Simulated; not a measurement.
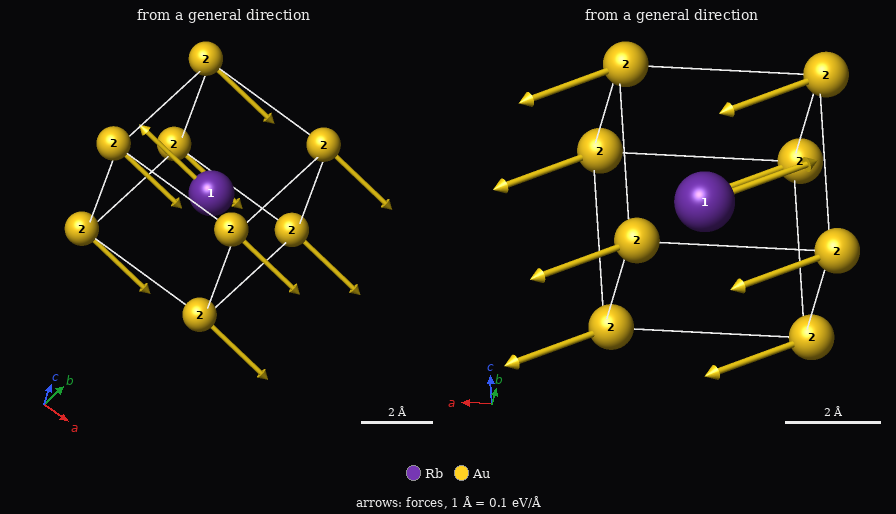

The figure gives a spheres-only picture of the atoms, viewed from two general directions. One simulation cell is framed, with atoms on its boundary repeated. The arrows are the computed forces on the atoms.

System: RbAu. Theory: DFT PBEsol, scalar-relativistic, plane waves, PAW. Numerical settings: E_cut = 420 eV, a 10×10×10 grid in reciprocal space, Gaussian smearing of 0.05 eV, no spin polarisation.

### Is the structure at rest?

No. The atoms still feel forces of up to about 0.23 eV/Å, far above a usual threshold of 0.01 to 0.03 eV/Å.

### Which atom feels the largest force?

Rb1 and Au2, about 0.23 eV/Å.

The model was built from a measured structure from the Crystallography Open Database. The cell was then strained or its atoms displaced on purpose. The program was used for an electronic-structure calculation on it.

Cost: the PBEsol single point behind this (2 atoms in its input) took 33 s (wall time) on one thread (processor not recorded). The program was a development build.
